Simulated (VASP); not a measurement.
**A series of single points on SiTe2**

System: SiTe2 (P-3m1, 3 atoms in the cell).
Method: Kohn-Sham DFT of a periodic cell, PBE, VASP PAW PBE potentials, recommended, no spin polarisation (VASP 6.6.1).

The 7 runs differ only in the geometry, by an even scaling of the cell at fixed fractional positions. The structure derives from a Materials Project entry.

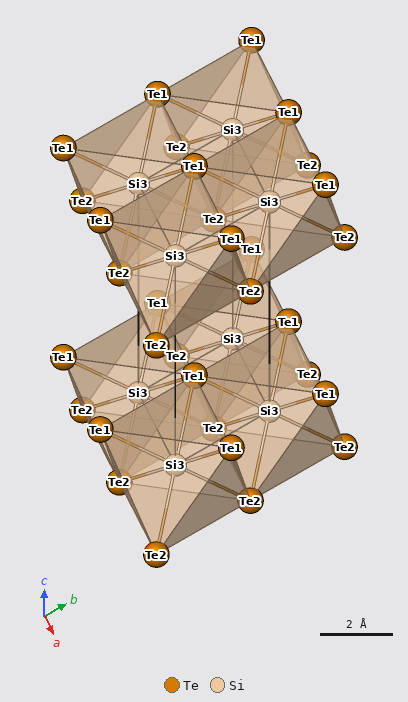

Figure 1. The structure of run 4 (polyhedral view of the cell of the calculation, seen at an oblique angle; polyhedra are completed across the faces of the cell; atoms are numbered from 1 in the order of the input).

## INCAR of run 4
```
SYSTEM = SiTe2
PREC = Accurate
ENCUT = 520
EDIFF = 1E-7
ISMEAR = -1
SIGMA = 0.05
LREAL = .False.
LASPH = .True.
NELM = 80
ALGO = Normal
ISIF = 2
LWAVE = .False.
LCHARG = .True.
GGA = PE
LELF = .True.
LVHAR = .True.
NBANDS = 15
```

## KPOINTS of run 4
```
regular mesh
0
Gamma
  8 8 4
  0 0 0
```

## POSCAR of run 4
```
SiTe2
1.0
    3.8004703723      0.0000000000      0.0000000000
   -1.9002351861      3.2913038887      0.0000000000
    0.0000000000      0.0000000000      7.0790864000
Te Si
2 1
Direct
    0.6666666667      0.3333333333      0.2265916000
    0.3333333333      0.6666666667      0.7734084000
    0.0000000000      0.0000000000      0.0000000000
```

Command:
```bash
cat potpaw_PBE.64/Te/POTCAR potpaw_PBE.64/Si/POTCAR > POTCAR
mpirun -np 1 vasp_std > vasp.out
```

Run 5 has the same physical settings and fractional positions; its lattice vectors (Å) are:
```
   3.825640    0.000000    0.000000
  -1.912820    3.313101    0.000000
   0.000000    0.000000    7.125969
```

## Results, with one run withheld

```tsv
run	volume per atom (Å³)	free energy per atom, from the lowest run given (meV)	pressure (GPa)
1	27.745	27.78	4.57
2	28.336	13.64	3.12
3	28.926	4.56	1.83
4	29.516	0.00	0.67
5	30.107	?	?
6	30.697	2.56	−1.30
7	31.287	8.88	−2.12
```

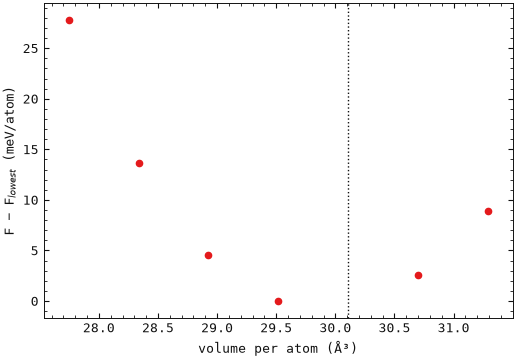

Figure 2. Free energy per atom of the runs given; the dotted line marks run 5.

What should run 5 give?

A cubic polynomial in V^(−2/3) (the Birch–Murnaghan form), fitted to the 6 runs given, misses them by under 0.01 meV per atom. With x = V^(−2/3) − 0.10504 Å⁻², it reads F = 0.70992 + 2455.2 x + 1.017e+06 x² + 2.9496e+06 x³ (meV per atom). At run 5 it gives −0.53 meV per atom, and the run itself gives −0.52. The slope of the fit gives a pressure −dF/dV of −0.37 GPa there, and the run prints −0.37 GPa. The fit has its minimum at 29.891 Å³ per atom, where V d²F/dV² gives 51.7 GPa. Cell shape and fractional positions are held, so this is the stiffness under even scaling; the relaxed bulk modulus wasn't computed and can be far lower in a crystal of layers, chains or molecules like this one.

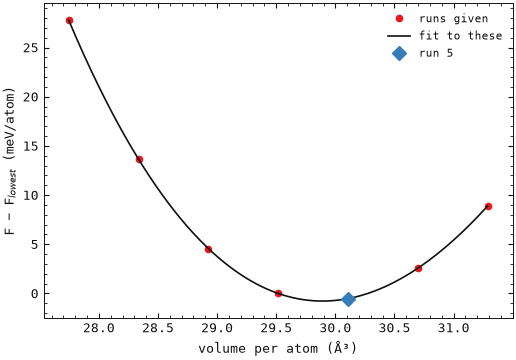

Figure 3. The fit and the withheld run.

## OSZICAR and lines of OUTCAR (run 5)
```
N       E                     dE             d eps       ncg     rms          rms(c)
DAV:   1     0.525943015150E+02    0.52594E+02   -0.56875E+03  1050   0.837E+02
DAV:   2    -0.807132268939E+01   -0.60666E+02   -0.56365E+02  1380   0.127E+02
DAV:   3    -0.115719911581E+02   -0.35007E+01   -0.34646E+01  1344   0.327E+01
DAV:   4    -0.116450086663E+02   -0.73018E-01   -0.72989E-01  1611   0.536E+00
DAV:   5    -0.116455173354E+02   -0.50867E-03   -0.50865E-03  1422   0.414E-01    0.870E+00
DAV:   6    -0.115920854276E+02    0.53432E-01   -0.42596E-02  1267   0.150E+00    0.482E+00
DAV:   7    -0.115789822798E+02    0.13103E-01   -0.37699E-02  1386   0.121E+00    0.583E-01
DAV:   8    -0.115793082682E+02   -0.32599E-03   -0.49436E-03  1190   0.445E-01    0.275E-01
DAV:   9    -0.115794342039E+02   -0.12594E-03   -0.51009E-04  1479   0.133E-01    0.134E-01
DAV:  10    -0.115794779786E+02   -0.43775E-04   -0.14430E-04  1211   0.667E-02    0.289E-02
DAV:  11    -0.115794739569E+02    0.40217E-05   -0.14922E-05  1428   0.242E-02    0.982E-03
DAV:  12    -0.115794755617E+02   -0.16048E-05   -0.37129E-06  1281   0.113E-02    0.636E-03
DAV:  13    -0.115794765207E+02   -0.95895E-06   -0.91586E-07  1351   0.518E-03    0.392E-03
DAV:  14    -0.115794767992E+02   -0.27855E-06   -0.20994E-07  1281   0.243E-03    0.138E-03
DAV:  15    -0.115794768323E+02   -0.33067E-07   -0.32798E-08  1080   0.954E-04
   1 F= -.11579477E+02 E0= -.11573536E+02  d E =-.118811E-01
[... from OUTCAR:]
  free energy    TOTEN  =       -11.57947683 eV
  energy without entropy =      -11.56759575  energy(sigma->0) =      -11.57353629
 E-fermi :   5.3046     XC(G=0):  -8.9262     alpha+bet :-10.5930
  free  energy   TOTEN  =       -11.5794768323 eV
  energy  without entropy=      -11.5675957544  energy(sigma->0) =      -11.57353629
```

Wall times with 3 atoms in the input: PBE equation of state (6 runs), 59 to 92 s each; PBE single point, 89 s. They ran on one MPI rank of AMD EPYC 7R43 (Zen 3). This isn't a like-for-like benchmark. The hosts were shared with other jobs.
